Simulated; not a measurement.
**A point defect in SiO2: densities and their changes**

Supercell: a = 10.22 Å, b = 7.96 Å, c = 9.91 Å, α = 90.00°, β = 90.00°, γ = 90.00°.

The calculation used an electronic-structure code, DFT PBE, scalar-relativistic, plane waves, PAW.

Core electrons are frozen (PAW), so the maps are meaningful between the atoms, not at the nuclei.

### 1. The defect

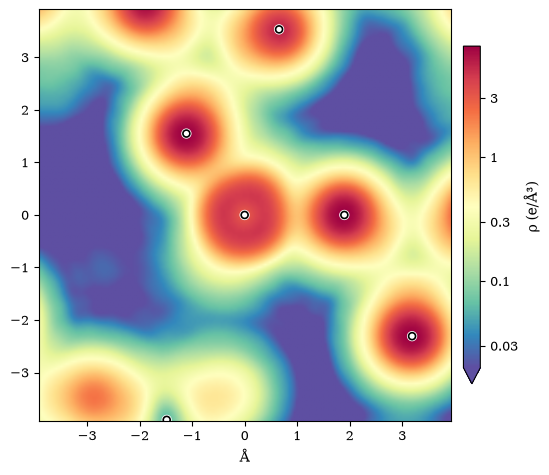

A point defect in SiO2, in a 48-site supercell (relaxed): valence pseudo-density, on a plane through the defect site (centre) and two of its neighbours; periodic copies of the defect may show near the edges. Circles mark nuclei.

Host space group Ima2; k mesh 1×2×1, Gaussian smearing of 0.05 eV; spin-polarised. The whole host distorts in the relaxation (its database cell isn't a minimum at this level), so more than the defect changes. Periodic copies of the defect are only 8.0 Å apart, so its states may overlap. The defect started at one place with small seeded moments; other sites and spin states weren't tried.

**Which defect is it: a silicon vacancy, Ta on a silicon site or interstitial Li?**

Ta on a silicon site: the site holds an atom whose density differs from that of its host twins. Counted by group (filled d shells left out), the cell holds 1 valence electron more than the perfect one.

### 2. Spin

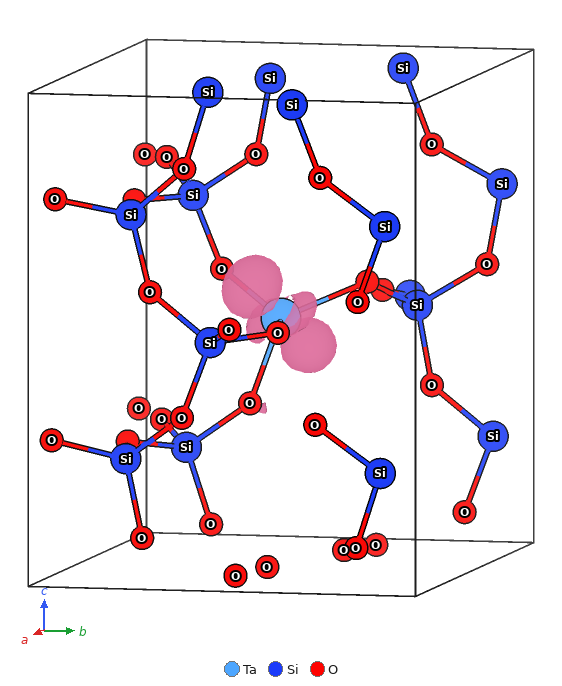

Ta on a silicon site in SiO2 (48-site supercell, relaxed). Spin density (up less down): pink surfaces at −0.1, none at +0.1 e/Å³, in the supercell (defect at the centre) seen slightly off an axis.

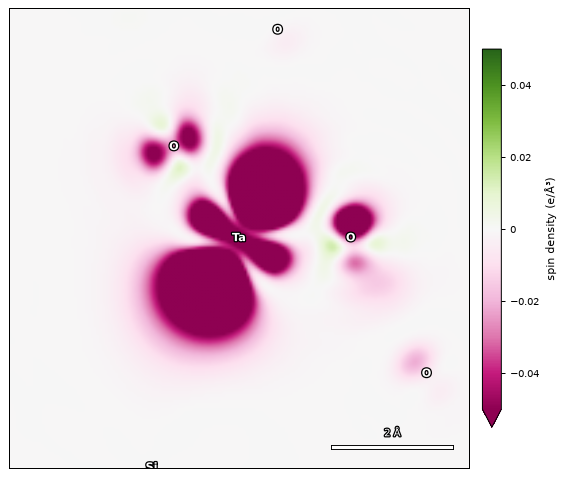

Also shown: a map on a plane through the defect site (centre) and two of its neighbours; periodic copies of the defect may show near the edges.

**What does the spin density show?**

The supercell carries 1.0 μB.
- The unpaired spin is localised: over 95 % of it stands above the even share that like atoms far from the site hold, and about 90 % lies on the five atoms within 2.0 Å of the site, out of 48. The largest shares are on the Ta atom at the site (55 %) and four O atoms 1.9 Å from the site (35 % together).
- Shares are sums over atomic cells sized by the Bader volumes, so neighbours' cells catch the tails of the central atom's orbitals, and their own moments can be near zero or opposite.

### 3. States near the Fermi level

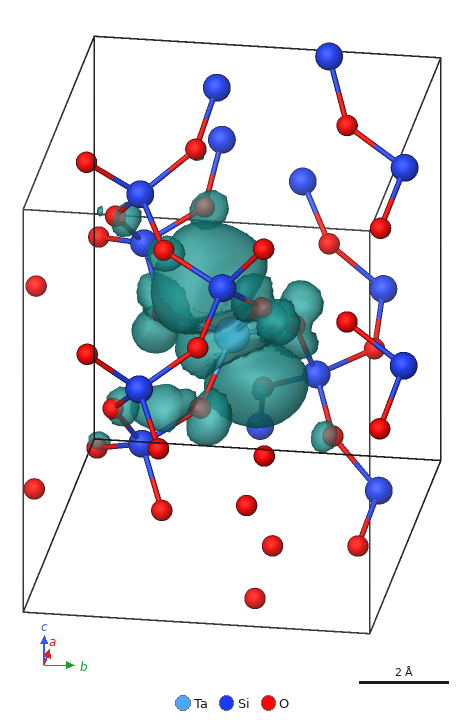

Ta on a silicon site in SiO2 (48-site supercell, relaxed). Density of the Kohn–Sham states between +0.56 and +0.76 eV from the Fermi level (set midway between the highest filled and lowest empty level), scaled to one electron: teal surface at 0.006 1/Å³, in the supercell (defect at the centre) seen at an oblique angle.

**Describe this state.**

The state is localised: about 85 % of it stands above the even share that like atoms far from the site hold, and about 75 % lies on the five atoms within 2.0 Å of the site, out of 48. The largest shares are on the Ta atom at the site (40 %) and four O atoms 1.9 Å from the site (35 % together).
- Shares are sums over atomic cells sized by the Bader volumes.
- Projected on a minimal set of atomic orbitals, a measure other than the cells, its character is Ta 5d (50 %), Ta 6s (20 %) and O 2p (10 %).
- The window holds 1 spin-orbital, empty, all of one spin.
- The perfect supercell's gap on this k mesh is 5.7 eV (semilocal functionals narrow gaps, and a coarse mesh can miss the band edges).

### 4. Another window

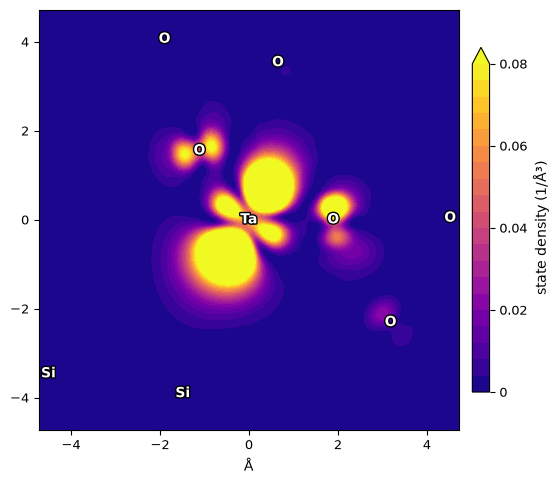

Ta on a silicon site in SiO2 (48-site supercell, relaxed). Density of the Kohn–Sham states between −0.64 and −0.56 eV from the Fermi level (set midway between the highest filled and lowest empty level), scaled to one electron: a map on a plane through the defect site (centre) and two of its neighbours; periodic copies of the defect may show near the edges.

**Is this a localised defect state, and where does it sit?**

The state is localised: over 95 % of it stands above the even share that like atoms far from the site hold, and about 90 % lies on the five atoms within 2.0 Å of the site, out of 48. The largest shares are on the Ta atom at the site (50 %) and four O atoms 1.9 Å from the site (40 % together). Shares are sums over atomic cells sized by the Bader volumes. Projected on a minimal set of atomic orbitals, a measure other than the cells, its character is Ta 5d (60 %), O 2p (20 %) and Ta 6s (15 %). The window holds 1 spin-orbital, filled, all of one spin. The perfect supercell's gap on this k mesh is 5.7 eV (semilocal functionals narrow gaps, and a coarse mesh can miss the band edges).

### 5. Changing the charge

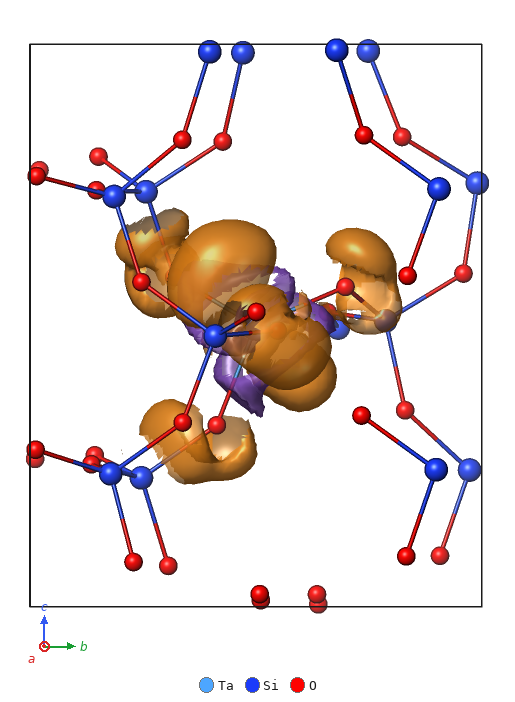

Ta on a silicon site in SiO2 (48-site supercell, charge +1 at the neutral defect's positions). Change of density from the neutral defect, for each electron removed, positive where density is lost: orange surfaces at +0.015 and purple ones at −0.015 1/Å³, in the supercell (defect at the centre) seen along the a axis (the regions close to the nuclei are left out). Cores are masked to 1.0 Å (Ta), 0.8 Å (Si) and 0.6 Å (O).

Host space group Ima2; k mesh 1×2×1, Gaussian smearing of 0.05 eV; spin-polarised; the charge is compensated by a uniform background, with no correction for the cell's size. The whole host distorts in the relaxation (its database cell isn't a minimum at this level), so more than the defect changes. The Ta atom has relaxed 0.6 Å away from where it was put; distances are from its end position. Periodic copies of the defect are only 8.0 Å apart, so its states may overlap. The defect started at one place with small seeded moments; other sites and spin states weren't tried.

**Where does the charge come from or go?**

The map is the change of the whole density, so it holds the host's screening as well as the carrier: about 70 % of it stands above the even share that like atoms far from the site hold, and about 65 % lies on the five atoms within 2.0 Å of the site, out of 48. The largest shares are on the Ta atom at the site (20 %) and four O atoms 1.9 Å from the site (40 % together). Shares are sums over atomic cells sized by the Bader volumes. The moment goes from 1.0 to 0.0 μB. The moment changes by about one μB, so the electron removed is of one spin; this alone doesn't say whether it belongs to the defect or to a host band.

Run times: 4.2 min (neutral defect), 8.4 s (perfect supercell), 28 s (state densities) and 5.5 min (charged defect), on 4 threads of Arm Neoverse N1, with other jobs on the host.
